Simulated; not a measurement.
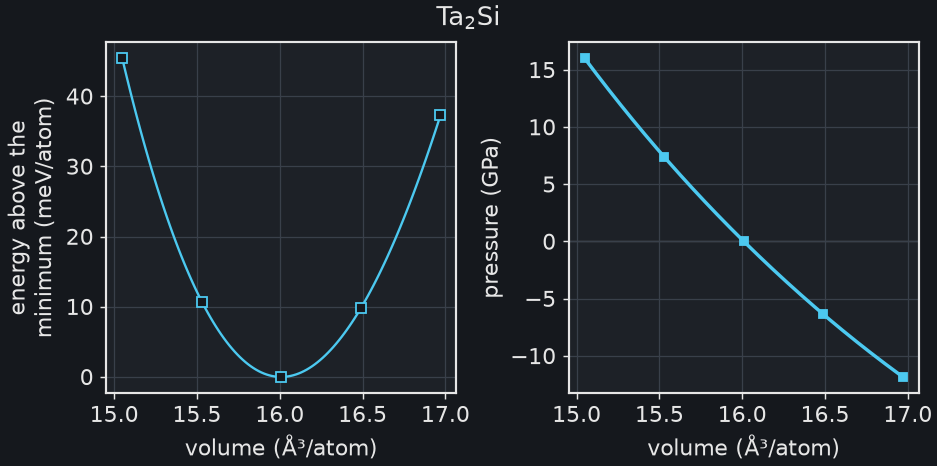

Figure. Energy above the minimum and pressure against volume for Ta₂Si, space group I4/mcm (No. 140).

A third-order Birch–Murnaghan fit gives V0 = 16.01 Å³/atom, B0 = 228 GPa and B′ = 4.0. The energy above the minimum is 45.4 meV/atom at volume 15.049 Å³/atom and 37.3 meV/atom at 16.970 Å³/atom; the lowest computed point is at volume 16.010 Å³/atom (0.0 meV/atom). The pressure falls from 16.00 GPa at volume 15.049 Å³/atom to −11.84 GPa at 16.970 Å³/atom, and changes sign near 16.01 Å³/atom. The solid is metallic at every point.

Method: third-order Birch-Murnaghan fit to density functional energies at scaled volumes of the given relaxed cell, shape and atoms relaxed at each volume (as far as symmetry leaves them free); energies count from the fitted minimum; plane waves with PAW datasets, Γ-centred k mesh. Level: r2SCAN, no spin polarisation.

| setting | value |
| --- | --- |
| wave cutoff | 500 eV |
| k mesh | 10×10×10 |
| occupations | Gaussian |
| smearing width | 0.1 eV |

Starting cell:
```cif
data_structure
_symmetry_space_group_name_H-M 'P 1'
_symmetry_Int_Tables_number 1
_cell_length_a 5.0396
_cell_length_b 5.0396
_cell_length_c 5.0396
_cell_angle_alpha 104.535
_cell_angle_beta 104.535
_cell_angle_gamma 119.871
_cell_volume 96.06
loop_
_atom_site_label
_atom_site_type_symbol
_atom_site_fract_x
_atom_site_fract_y
_atom_site_fract_z
_atom_site_occupancy
Ta1 Ta 0.66358 0.83642 0.50000 1
Ta2 Ta 0.83642 0.33642 0.17283 1
Ta3 Ta 0.33642 0.16358 0.50000 1
Ta4 Ta 0.16358 0.66358 0.82717 1
Si1 Si 0.25000 0.25000 0.00000 1
Si2 Si 0.75000 0.75000 0.00000 1
```

Wall-clock times with 6 atoms in the input, where recorded: r2SCAN cell relaxation, 2.4 min; r2SCAN fixed-volume relaxation (4 runs), 2.2 to 2.9 min each. They ran on one thread of Intel Xeon Platinum 8259CL (Skylake/Cascade Lake). Launch command: `dft run input.yaml --threads 1 --pin off --max-ram 2560MiB --backend cpu --events-out ev --progress --plain --runs-dir out`. This isn't a like-for-like benchmark. The hosts were shared, so the times are rough. The program was a development build.
